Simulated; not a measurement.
# Run report: TiAl, single-point calculation

The run: single-point calculation of TiAl (slab, 16 atoms in the cell). Method and program: DFT, r2SCAN, plane waves, PAW, no spin polarisation.

The structure derives from an entry of the Crystallography Open Database.

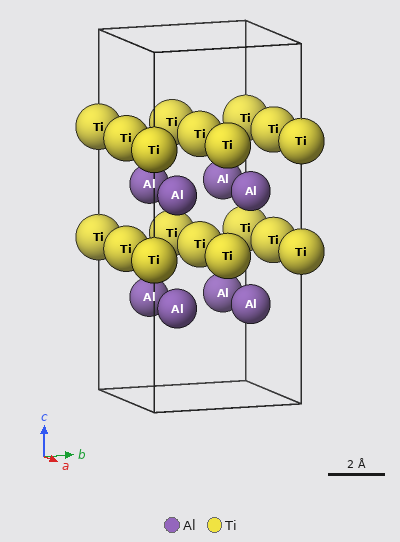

**Figure 1.** The structure (spheres-only view of the cell of the calculation, with the vacuum cut short, seen slightly off an axis). An atom can appear more than once, as a periodic image.

Input file
```yaml
crystal:
  lattice:
    - [5.6211242025, 0.0, 0.0]
    - [0.0, 5.6211242025, 0.0]
    - [0.0, 0.0, 23.0975011291]
  atoms:
    - { symbol: Al, position: [0.25, 0.25, 0.3680051774] }
    - { symbol: Al, position: [0.25, 0.75, 0.3680051774] }
    - { symbol: Al, position: [0.75, 0.25, 0.3680051774] }
    - { symbol: Al, position: [0.75, 0.75, 0.3680051774] }
    - { symbol: Ti, position: [0.0, 0.0, 0.4560017258] }
    - { symbol: Ti, position: [0.0, 0.5, 0.4560017258] }
    - { symbol: Ti, position: [0.5, 0.0, 0.4560017258] }
    - { symbol: Ti, position: [0.5, 0.5, 0.4560017258] }
    - { symbol: Al, position: [0.25, 0.25, 0.5451163868] }
    - { symbol: Al, position: [0.25, 0.75, 0.5451163868] }
    - { symbol: Al, position: [0.75, 0.25, 0.5451163868] }
    - { symbol: Al, position: [0.75, 0.75, 0.5451163868] }
    - { symbol: Ti, position: [0.0, 0.0, 0.6290455493] }
    - { symbol: Ti, position: [0.0, 0.5, 0.6290455493] }
    - { symbol: Ti, position: [0.5, 0.0, 0.6290455493] }
    - { symbol: Ti, position: [0.5, 0.5, 0.6290455493] }
basis:
  ecutwfc: 500
kpoints:
  mp_grid: { grid: [2, 2, 1] }
hamiltonian:
  xc: r2scan
scf:
  occupations: { method: gaussian, width: 0.1 }
output:
  forces: true
  eigenvalues: true
efield:
  axis: 3
  dipole_correction: true
  ramp_width: 0.04
```

Hardware: 2 threads of Intel Xeon (Sapphire Rapids), 192 GiB of memory available, shared host.

Launch command:
```bash
dft run input.yaml --threads 2 --pin off --max-ram 5120MiB --backend cpu --events-out ev --progress --plain --runs-dir out
```

What the program printed
```
Engine: dft, x86_64-unknown-linux-gnu
Pseudopotentials: kind: paw
Pseudopotential: Al, paw, valence charge 3, recommended cutoff 500 eV (meta_gga), Al.paw
Pseudopotential: Ti, paw, valence charge 12, recommended cutoff 500 eV (meta_gga), Ti.paw
Functional definition: r2SCAN
  parameter k0 = 0.174
  parameter k1 = 0.065
  parameter a1 = 4.9479
  exchange = r2scan_x(k0 = k0, k1 = k1, a1 = a1)
  correlation = r2scan_c
Crystal: 16 atoms, lattice volume = 729.813 Å³
Basis set: ecut = 500 eV, 18529 PW (Γ), exchange–correlation on 180×180×720 points (64 copies of the dense FFT grid, shifted against one another)
Bands: 76, of which v1, the nominal top of the filled ones, is band 60 counted from 1 (59 counted from 0)
Symmetry: 32 space group operations
Space group: P4mm (ITA 99), of the structure as read, at distance tolerance 9.0e-5 Å
k-points: 3 of 4
Non-local potential: Al, projectors of the file, l = 0: 2, l = 1: 2, l = 2: 1
Non-local potential: Ti, projectors of the file, l = 0: 3, l = 1: 2, l = 2: 3, l = 3: 1
PAW form: soft (Blöchl's): semilocal exchange-correlation on the pseudo side does not see the compensation charge
PAW frozen core: Al, regenerated for the run's functional (the file was generated under x = pbe(κ = 0.804, μ = 0.2195149727645171), c = pbe(β = 0.06672455060314922))
PAW frozen core: Ti, regenerated for the run's functional (the file was generated under x = pbe(κ = 0.804, μ = 0.2195149727645171), c = pbe(β = 0.06672455060314922))
PAW one-centre angular grid: Al, 302 points (default); XC on 160 Gauss nodes
PAW one-centre angular grid: Ti, 590 points (default); XC on 160 Gauss nodes
Initial density: superposition of atomic densities (neutral atoms: chi_scale 0, normalization atom), corrected by the library's trained network
Initial wavefunctions: pseudopotential atomic-orbital guess
Functional: x = r2scan, c = r2scan; τ floored in thin density (d = 2e-4 eV/Å³)
SCF iter   1: F=—  HF=-24355.372502 eV  |F-HF|=—  |Δ(HF+E_count)|=         —  Δρ=1.01e-2  dr2=3.77e0  dr2_τ=1.64e-1  ethr=1.77e-3  p=0.020 e·Å  D=4.94e-3 V/Å  ΔV_dip=-0.11 eV  dr2_dipole=3.29e-1  V_vac-E_F(+/−)=4.12/4.23 eV  ⟨swp⟩=7.7  Hψ=1052  notcnv=0
efield: sawtooth ramp at fractional position 0.9785 (placed from the atoms, in the widest stretch of the axis that holds none; the zero of the levels goes with the place), width 0.0400; the density the first Hamiltonian is built on has a dipole p = 0.020 e·Å; the dipole correction subtracts the counter field D = 4.94e-3 V/Å, which shifts the + side's vacuum level by -0.11 eV against the − side's; the planar-averaged density in the ramp window peaks in size at 1.8e-5 e/Å³
preconditioner: auto → LDOS  [metal: Δε(μ)=0.091 eV  Ē_g=3.852 eV  σ=0.100 eV  W_gap=0.47  n_scr=102 (ndim 8)  ℏωp=10.3 eV  f_vac=0.546  D(μ)=23.25/eV (n_scr^D=156)  β→1.0]
SCF iter   2: F=—  HF=-24355.635471 eV  |F-HF|=—  |Δ(HF+E_count)|=   2.63e-1  Δρ=9.71e-3  dr2=4.88e0  dr2_τ=7.87e-2  ethr=1.77e-3  p=-0.048 e·Å  D=-1.20e-2 V/Å  ΔV_dip=0.28 eV  dr2_dipole=1.01e0  V_vac-E_F(+/−)=4.34/4.07 eV  ⟨swp⟩=4.0  Hψ=522  notcnv=0  defer=21
SCF iter   3: F=—  HF=-24355.523167 eV  |F-HF|=—  |Δ(HF+E_count)|=   1.12e-1  Δρ=1.50e-3  dr2=3.02e-2  dr2_τ=4.67e-4  ethr=1.77e-3  p=-0.031 e·Å  D=-7.68e-3 V/Å  ΔV_dip=0.18 eV  dr2_dipole=1.34e-2  V_vac-E_F(+/−)=4.35/4.17 eV  ⟨swp⟩=2.3  Hψ=261  notcnv=0  defer=21
SCF iter   4: F=—  HF=-24355.526948 eV  |F-HF|=—  |Δ(HF+E_count)|=   3.78e-3  Δρ=6.45e-4  dr2=8.45e-3  dr2_τ=1.86e-4  ethr=2.51e-5  p=-0.053 e·Å  D=-1.31e-2 V/Å  ΔV_dip=0.30 eV  dr2_dipole=1.01e-4  V_vac-E_F(+/−)=4.46/4.16 eV  ⟨swp⟩=3.0  Hψ=327  notcnv=0  defer=21
SCF iter   5: F=—  HF=-24355.526756 eV  |F-HF|=—  |Δ(HF+E_count)|=   1.92e-4  Δρ=2.60e-4  dr2=1.38e-3  dr2_τ=1.96e-5  ethr=7.04e-6  p=-0.060 e·Å  D=-1.48e-2 V/Å  ΔV_dip=0.34 eV  dr2_dipole=8.11e-7  V_vac-E_F(+/−)=4.50/4.16 eV  ⟨swp⟩=2.0  Hψ=268  notcnv=0  defer=21
SCF iter   6: F=—  HF=-24355.527110 eV  |F-HF|=—  |Δ(HF+E_count)|=   3.54e-4  Δρ=1.60e-4  dr2=3.31e-4  dr2_τ=1.50e-5  ethr=1.15e-6  p=-0.067 e·Å  D=-1.66e-2 V/Å  ΔV_dip=0.38 eV  dr2_dipole=2.37e-5  V_vac-E_F(+/−)=4.53/4.15 eV  ⟨swp⟩=3.3  Hψ=345  notcnv=0  defer=21
SCF iter   7: F=—  HF=-24355.527180 eV  |F-HF|=—  |Δ(HF+E_count)|=   7.02e-5  Δρ=5.39e-5  dr2=1.49e-4  dr2_τ=1.39e-6  ethr=2.76e-7  p=-0.071 e·Å  D=-1.76e-2 V/Å  ΔV_dip=0.41 eV  dr2_dipole=1.68e-5  V_vac-E_F(+/−)=4.55/4.15 eV  ⟨swp⟩=3.0  Hψ=397  notcnv=0  defer=21
SCF iter   8: F=—  HF=-24355.527181 eV  |F-HF|=—  |Δ(HF+E_count)|=   6.29e-7  Δρ=2.75e-5  dr2=4.55e-5  dr2_τ=9.33e-8  ethr=1.24e-7  p=-0.072 e·Å  D=-1.79e-2 V/Å  ΔV_dip=0.41 eV  dr2_dipole=4.43e-6  V_vac-E_F(+/−)=4.56/4.15 eV  ⟨swp⟩=2.0  Hψ=238  notcnv=0  defer=21
SCF iter   9: F=—  HF=-24355.527082 eV  |F-HF|=—  |Δ(HF+E_count)|=   9.92e-5  Δρ=1.39e-5  dr2=9.87e-6  dr2_τ=8.31e-8  ethr=3.79e-8  p=-0.073 e·Å  D=-1.82e-2 V/Å  ΔV_dip=0.42 eV  dr2_dipole=1.79e-6  V_vac-E_F(+/−)=4.57/4.15 eV  ⟨swp⟩=2.3  Hψ=238  notcnv=0  defer=21
SCF iter  10: F=—  HF=-24355.527082 eV  |F-HF|=—  |Δ(HF+E_count)|=   4.95e-8  Δρ=2.37e-6  dr2=3.02e-7  dr2_τ=1.40e-9  ethr=8.22e-9  p=-0.074 e·Å  D=-1.83e-2 V/Å  ΔV_dip=0.42 eV  dr2_dipole=6.87e-8  V_vac-E_F(+/−)=4.57/4.15 eV  ⟨swp⟩=2.0  Hψ=264  notcnv=0  defer=21
SCF iter  11: F=—  HF=-24355.527082 eV  |F-HF|=—  |Δ(HF+E_count)|=   2.72e-8  Δρ=1.73e-6  dr2=1.47e-7  dr2_τ=7.39e-10  ethr=8.33e-11  p=-0.074 e·Å  D=-1.83e-2 V/Å  ΔV_dip=0.42 eV  dr2_dipole=4.30e-8  V_vac-E_F(+/−)=4.57/4.15 eV  ⟨swp⟩=15.7  Hψ=1119  notcnv=0
SCF iter  12: F=-24355.527082 eV  HF=-24355.527082 eV  |F-HF|=4.13e-9  |Δ(HF+E_count)|=   4.29e-9  Δρ=6.43e-7  dr2=5.04e-9  dr2_τ=2.17e-10  ethr=8.33e-11  p=-0.074 e·Å  D=-1.83e-2 V/Å  ΔV_dip=0.42 eV  dr2_dipole=1.09e-9  V_vac-E_F(+/−)=4.57/4.15 eV  ⟨swp⟩=4.3  Hψ=657  notcnv=0
SCF 1 converged in 12 iterations: F = -24355.527082 eV  dr2 = 5.04e-9
  greatest PAW one-centre occupation: 1.001 electrons in one spin orbital (limit 2), on the Ti atom at site 15 (counted from 0), in its partial waves of l = 1
```

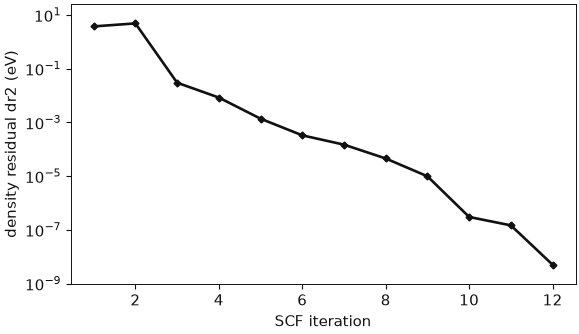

**Figure 2.** Convergence of the self-consistent field: density residual dr2 against the SCF iteration. The residual falls almost steadily, with no more than small rises.

```
SCF converged after 12 iterations
Free energy (F): -24355.527082 eV
Harris-Foulkes:  -24355.527082 eV  (|F-HF|=4.13e-9)
Internal energy: -24355.415750 eV  (E = F + TS)
E sigma→0 (E₀):  -24355.471416 eV
Entropy (-TS):   -0.111332 eV (-6.958 meV/atom)
Fermi energy:    1.295177 eV
Dipole field:    D = -0.018359 V/Å  (p = -0.074045 e·Å, saw-weighted, corrected)
Work function:   Φ+ = 4.5725 eV   Φ− = 4.1485 eV
Levels:          The Fermi level and band energies are counted from a zero that moves with the ramp; work functions are not
--- Per-component energies (eV) ---
  E_band       = -2593.973695
  E_kinetic    = 2360.917585
  E_local      = -79622.936455  (includes V_loc(G=0)·N_el)
  E_nonlocal   = 147.873718
  E_hartree    = 38606.891949
  E_xc         = -1029.056611
  E_vxc        = -1300.960235  (∫ρ·V_xc dr)
  E_paw        = -12244.980319  (= ΣΔE_a)
  E_vpaw       = -1477.187388  (= ΣTr[D̂ρ^β])
  E_aug_tail   = 0.000732  (compensation charges beyond the density's cutoff)
  E_vtau       = 83.157174  (kinetic-family band-sum trace: ∫τ·v_τ [+ j·A + Jᵃ·Aᵃ] dr)
  E_efield     = 0.000680  (sawtooth field / dipole correction)
  E_vefield    = 1.365379  (∫n·V_field dr)
  E_ewald      = 27428.381493
  E_core_change = -2.508522  (= ΣΔE_core)
  E_smearing   = -0.111332  (= −TS)
  E_closure    = -0.000000  (closes the sum)
  Σ components = -24355.527082   (vs F -24355.527082, Δ=0.00e0)
--- Forces (eV/Å), atoms counted from 1 ---
  atom   1  Al     0.00000000    -0.00000000     0.54813029
  atom   2  Al     0.00000000     0.00000000     0.54813029
  atom   3  Al     0.00000000     0.00000000     0.54813029
  atom   4  Al     0.00000000     0.00000000     0.54813029
  atom   5  Ti    -0.00000000     0.00000000    -0.48143965
  atom   6  Ti    -0.00000000     0.00000000    -0.48143965
  atom   7  Ti     0.00000000     0.00000000    -0.48143965
  atom   8  Ti     0.00000000     0.00000000    -0.48143965
  atom   9  Al    -0.00000000    -0.00000000     0.08702505
  atom  10  Al    -0.00000000     0.00000000     0.08702505
  atom  11  Al    -0.00000000    -0.00000000     0.08702505
  atom  12  Al    -0.00000000     0.00000000     0.08702505
  atom  13  Ti    -0.00000000    -0.00000000    -0.15370772
  atom  14  Ti    -0.00000000     0.00000000    -0.15370772
  atom  15  Ti     0.00000000     0.00000000    -0.15370772
  atom  16  Ti     0.00000000     0.00000000    -0.15370772
  max |Σ_I F_I| component: 3.19e-5 eV/Å
--- Band table (eV) ---
  k-point 0: bands = ["-57.9236", "-57.8598", "-57.8598", "-57.7985", "-57.7326", "-57.6678", "-57.6678", "-57.6056", "-33.3166", "-33.2881", "-33.2881", "-33.2550", "-33.2550", "-33.2161", "-33.2161", "-33.1991", "-33.1271", "-33.1271", "-33.1163", "-33.0528", "-33.0528", "-33.0492", "-33.0492", "-32.9889", "-32.7754", "-32.7754", "-32.7308", "-32.7308", "-32.6034", "-32.6034", "-32.5585", "-32.5585", "-8.0516", "-7.1322", "-3.8378", "-3.8378", "-3.6477", "-3.2908", "-3.2908", "-3.2714", "-3.2714", "-2.2411", "-2.2411", "-1.8473", "-1.7837", "-1.1906", "-0.8809", "-0.8809", "-0.4149", "-0.4149", "0.2095", "0.2095", "0.2912", "0.3374", "0.3374", "0.4139", "0.5383", "0.8740", "0.8740", "1.2917", "1.3173", "1.4707", "1.4707", "1.5564", "1.5564", "1.8554", "2.1531", "2.1531", "2.8130", "2.9874", "2.9874", "3.2453", "3.2453", "3.3167", "3.3167", "3.3397"]
  k-point 1: bands = ["-57.8918", "-57.8918", "-57.8293", "-57.8293", "-57.7003", "-57.7003", "-57.6368", "-57.6368", "-33.2860", "-33.2860", "-33.2523", "-33.2523", "-33.2272", "-33.2272", "-33.0901", "-33.0901", "-33.0829", "-33.0829", "-33.0354", "-33.0354", "-33.0192", "-33.0192", "-32.9768", "-32.9768", "-32.8693", "-32.8693", "-32.8091", "-32.8091", "-32.7531", "-32.7531", "-32.5810", "-32.5810", "-6.8109", "-6.8109", "-6.0278", "-6.0278", "-2.9638", "-2.9638", "-2.4364", "-2.4364", "-2.3661", "-2.3661", "-2.1583", "-2.1583", "-1.4200", "-1.4200", "-0.7603", "-0.7603", "-0.4974", "-0.4974", "0.2133", "0.2133", "0.5124", "0.5124", "0.5942", "0.5942", "0.7394", "0.7394", "1.1865", "1.1865", "1.5413", "1.5413", "1.8301", "1.8301", "1.8546", "1.8546", "2.1773", "2.1773", "2.5289", "2.5289", "2.5516", "2.5516", "2.6401", "2.6401", "3.3187", "3.3187"]
  k-point 2: bands = ["-57.8607", "-57.8607", "-57.8607", "-57.8607", "-57.6687", "-57.6687", "-57.6687", "-57.6687", "-33.2567", "-33.2567", "-33.2567", "-33.2567", "-33.0511", "-33.0511", "-33.0511", "-33.0511", "-33.0139", "-33.0139", "-33.0139", "-33.0139", "-32.9985", "-32.9985", "-32.9985", "-32.9985", "-32.8476", "-32.8476", "-32.8476", "-32.8476", "-32.8310", "-32.8310", "-32.8310", "-32.8310", "-5.6450", "-5.6450", "-5.6450", "-5.6450", "-4.9500", "-4.9500", "-4.9500", "-4.9500", "-1.4008", "-1.4008", "-1.4008", "-1.4008", "-0.0462", "-0.0462", "-0.0462", "-0.0462", "0.6509", "0.6509", "0.6509", "0.6509", "0.9789", "0.9789", "0.9789", "0.9789", "1.2078", "1.2078", "1.2078", "1.2078", "1.3565", "1.3565", "1.3565", "1.3565", "1.9095", "1.9095", "1.9095", "1.9095", "2.4156", "2.4156", "2.4156", "2.4156", "2.4518", "2.4518", "2.4518", "2.4518"]
```

Results in brief

```csv
quantity,value
outcome,converged
electrons treated,120
free energy,−24355.5271 eV
Fermi energy,1.295 eV
gap on the k-point mesh,0.03 eV
largest force (length of the vector),0.548 eV/Å
wall time,18 s (CPU time 36 s)
peak memory,2.5 GiB
```

Remarks

Settings noted for this run: kpoints.mp_grid.grid set to [2, 2, 1] (from [5, 5, 1]). These settings are looser than, or depart from, a standard set-up, so the numbers are not reference values for this system.
